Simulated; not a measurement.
# Calculations on AgPt$_{3}$

**1. Vibrations**

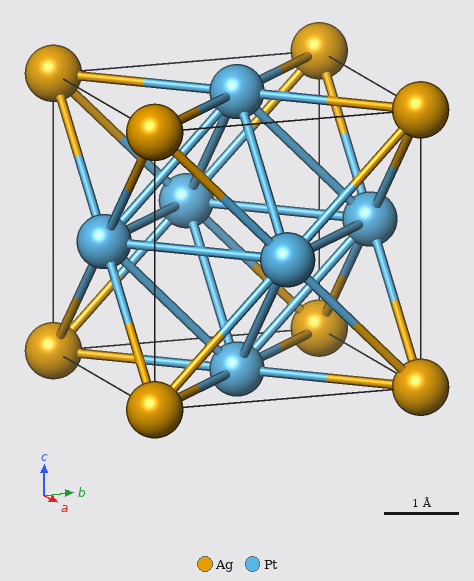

Lattice vibrations of a crystal of AgPt3 at 0.98 times its rest volume, at the zone centre. Style: ball-and-stick. Shown: the cell of the calculation, slightly off an axis.

Computed with an electronic-structure code, DFT LDA, scalar-relativistic, plane waves, PAW.

Input file:
```yaml
crystal:
  lattice:
    - [3.8869565307, 0.0, 0.0]
    - [0.0, 3.8869565307, 0.0]
    - [0.0, 0.0, 3.8869565307]
  atoms:
    - { symbol: Ag, position: [0.0, 0.0, 0.0] }
    - { symbol: Pt, position: [0.0, 0.5, 0.5] }
    - { symbol: Pt, position: [0.5, 0.0, 0.5] }
    - { symbol: Pt, position: [0.5, 0.5, 0.0] }
basis:
  ecutwfc: 420
kpoints:
  mp_grid: { grid: [12, 12, 12] }
hamiltonian:
  xc: lda
scf:
  occupations: { method: fermi_dirac, width: 0.15 }
output:
  eigenvalues: true
phonons:
  method: dfpt
  eigenvectors: true
```

Command:
```bash
dft run input.yaml --threads 1 --pin off --max-ram 3072MiB --backend cpu --events-out ev --progress --plain --runs-dir out
```

The frequencies depend somewhat on the k-mesh and the smearing.

Give the spectrum at this point.

Answer. The calculation's cell holds 4 atoms, so there are 9 optical modes, in 3 levels. The optical modes span T₂u + 2T₁u. No level is unstable.

```csv
level,symmetry,frequency (cm⁻¹),activity
1,T₂u,131,silent
2,T₁u,142,infrared-active
3,T₁u,219,infrared-active
```

In this calculation the crystal has no gap, so free carriers would screen its infrared response.

The modes drawn as arrows (one member of each degenerate set):

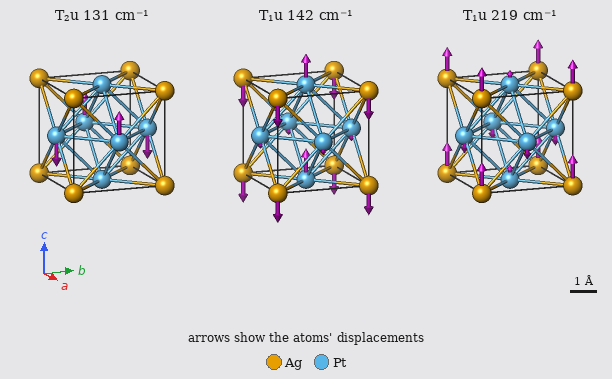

**2. Vibrations**

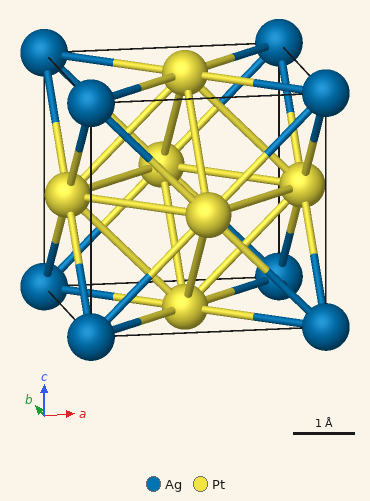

Lattice vibrations of crystalline AgPt$_{3}$ at 1.02 times its rest volume, space group Pm-3m (No. 221), at the zone centre. Style: ball-and-stick. Shown: the cell of the calculation, slightly off an axis.

Method: DFT LDA, scalar-relativistic, plane waves, PAW. Set-up: plane-wave cutoff 420 eV; k-point mesh 12 × 12 × 12; occupations fermi dirac; smearing width 0.15 eV; no spin polarisation.

The frequencies depend somewhat on the k-mesh and the smearing.

Q: List the optical modes.

A: The calculation's cell holds 4 atoms, so there are 9 optical modes, in 3 levels. The optical modes span T₂u + 2T₁u. No level is unstable.

```csv
level,symmetry,frequency (cm⁻¹),activity
1,T₂u,119,silent
2,T₁u,126,infrared-active
3,T₁u,199,infrared-active
```

In this calculation the crystal has no gap, so free carriers would screen its infrared response.

The displacement patterns (one member of each degenerate set):

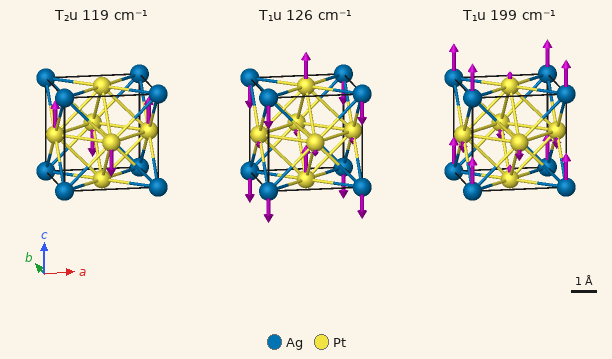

**3. One mode**

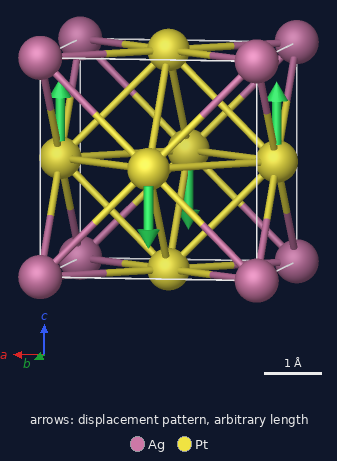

One vibrational mode of solid AgPt3 at the zone centre. The green arrows give the relative displacements of the atoms. The picture is a ball-and-stick view of the cell of the calculation, seen from a free direction.

Computed with DFT LDA, scalar-relativistic, plane waves, PAW.

Input
```yaml
crystal:
  lattice:
    - [3.9132205472, 0.0, 0.0]
    - [0.0, 3.9132205472, 0.0]
    - [0.0, 0.0, 3.9132205472]
  atoms:
    - { symbol: Ag, position: [0.0, 0.0, 0.0] }
    - { symbol: Pt, position: [0.0, 0.5, 0.5] }
    - { symbol: Pt, position: [0.5, 0.0, 0.5] }
    - { symbol: Pt, position: [0.5, 0.5, 0.0] }
basis:
  ecutwfc: 420
kpoints:
  mp_grid: { grid: [12, 12, 12] }
hamiltonian:
  xc: lda
scf:
  occupations: { method: fermi_dirac, width: 0.15 }
output:
  eigenvalues: true
phonons:
  method: dfpt
  eigenvectors: true
```

Run as
```bash
dft run input.yaml --threads 1 --pin off --max-ram 3072MiB --backend cpu --events-out ev --progress --plain --runs-dir out
```

The frequencies depend somewhat on the k-mesh and the smearing.

Q: What mode is this, and where does it lie in the spectrum?

A: This is the T₂u mode (triply degenerate; one member of the set is drawn) at 125 cm⁻¹, the lowest optical level, silent by symmetry (neither infrared- nor Raman-active). The Ag atoms stay at rest; atoms of one kind move against one another, with no net shift of their sublattice.

Timing: 3 timed runs behind this (LDA phonon) needed 11 to 12 min of wall time each, on one thread of Arm Neoverse V1 or Intel Xeon Platinum 8259CL (Skylake/Cascade Lake). The hosts were shared, so the times are rough. The program was a development build.
